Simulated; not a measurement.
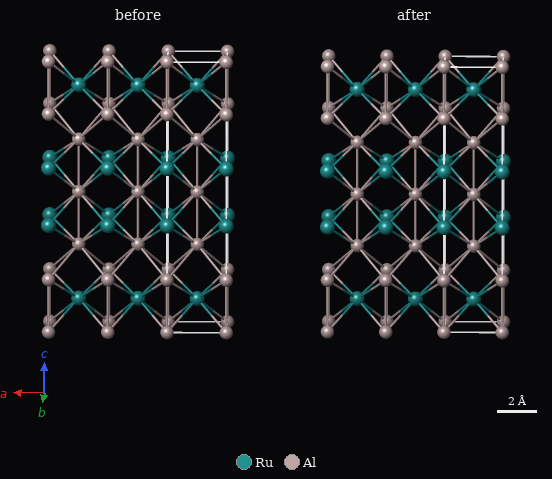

The structure of crystalline Al3Ru2 (set up in I4/mmm) before (left) and after (right) a relaxation, at one scale.

Style: ball-and-stick. Shown: the conventional cell (2 times the calculation's cell), repeated 3 × 1 × 1 with one cell outlined, from a free direction. Lengths and directions refer to the drawn axes.

The run lets cell and atoms move.

The calculation used an electronic-structure code, Kohn-Sham DFT of a periodic cell, PBEsol, built-in PAW.

Input file:
```yaml
crystal:
  lattice:
    - [-1.538900875, 1.538900875, 7.14310203]
    - [1.538900875, -1.538900875, 7.14310203]
    - [1.538900875, 1.538900875, -7.14310203]
  atoms:
    - { symbol: Ru, position: [0.39413143, 0.39413143, 0.0] }
    - { symbol: Ru, position: [0.60586857, 0.60586857, 0.0] }
    - { symbol: Al, position: [0.19381538, 0.19381538, 0.0] }
    - { symbol: Al, position: [0.80618462, 0.80618462, 0.0] }
    - { symbol: Al, position: [0.0, 0.0, 0.0] }
hamiltonian:
  xc: pbesol
  pseudopotentials: { kind: paw }
kpoints:
  mp_grid: { grid: [12, 12, 12] }
scf:
  occupations: { method: fermi_dirac, width: 0.05 }
output:
  forces: true
  stress: true
  eigenvalues: true
relax:
  f_tol: 0.01
  max_steps: 40
  cell: { stress_tol: 0.05, p_target: 10.0 }
```

Launched with:
```bash
dft run input.yaml --threads 2 --pin off --max-ram 5632MiB --backend cpu --events-out ev --progress --plain --runs-dir out
```

Summarise the run.

Answer. The energy rises by 18.3 meV per atom in 4 accepted moves (5 points after the start). With the target pressure of 10 GPa, the enthalpy E + pV changes by −25.0 meV per atom. Largest force component: 0.08 eV/Å at the start, 0.0023 eV/Å at the end. Pressure: −0.97 GPa at the start and 10.01 GPa at the end. The SCF was repeated once at an unchanged geometry on a basis and grid sized afresh for the cell, which shifted the energy by 0.2 meV per atom at most. The largest moves relative to the cell, 0.014 Å, are those of Al atoms. By element the largest moves are Al 0.014 Å, Ru 0.006 Å. The drawn cell changes as follows: a = b 3.078 → 3.027 Å (−1.7 %), c 14.286 → 14.015 Å (−1.9 %); the volume changes by −5.1 %. Some distances before and after: Al–Al 2.704 → 2.641 Å, Al–Ru 2.650 → 2.601 Å, Al–Al 2.769 → 2.730 Å, Al–Ru 2.513 → 2.480 Å. The space group stays I4/mmm (No. 139).

Time and hardware: the PBEsol cell relaxation behind this (5 atoms in its input) took 31 s of wall time on 2 threads of AMD EPYC 7R43 (Zen 3), with a peak memory of 0.57 GiB. The host was shared, and the program was a development build.
